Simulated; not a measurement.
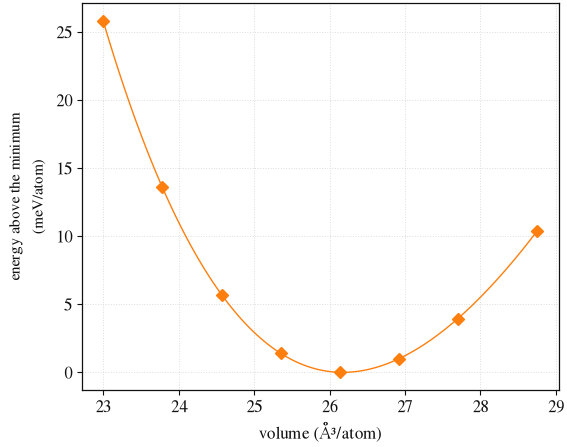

The figure shows the energy above the minimum against volume.

Computed with an electronic-structure code: third-order Birch-Murnaghan fit to density functional energies at scaled volumes of the given relaxed cell, shape and atoms relaxed at each volume (as far as symmetry leaves them free); energies count from the fitted minimum; plane waves with PAW datasets, Γ-centred k mesh. Level: PBE, no spin polarisation.

Question: For which of these solids was it computed?
A. InPS₄, I-4 (No. 82)
B. Hf₂Si, I4/mcm (No. 140)
C. Ge, Fd-3m (No. 227)
D. LiScS₂, R-3m (No. 166)

Answer: A, InPS₄: energy above the minimum from 0.0 meV/atom to 25.8 meV/atom, V0 26.18 Å³/atom, B0 16.1 GPa. The others give: Ge, energy above the minimum from 0.0 meV/atom to 81.1 meV/atom, V0 23.9 Å³/atom, B0 58.7 GPa; Hf₂Si, energy above the minimum from 0.0 meV/atom to 77.2 meV/atom, V0 18.76 Å³/atom, B0 140 GPa; LiScS₂, energy above the minimum from 0.0 meV/atom to 55.3 meV/atom, V0 17.99 Å³/atom, B0 54.1 GPa.

For Ge, limits of the calculation: a crossing between the sampled k points may be missed; the gap is small or closes, and spin-orbit coupling could change it.

For LiScS₂, limits of the calculation: odd k mesh can miss points on the zone edge.

Time and hardware: 30 of the runs behind this (inputs of 2 to 6 atoms) took 2.7 s to 3.6 min of wall time each (median 19 s), on 1 to 2 threads of various AMD EPYC, Arm Neoverse and Intel Xeon processors (where recorded). Some hosts were shared, so the times are rough. The program was a development build.
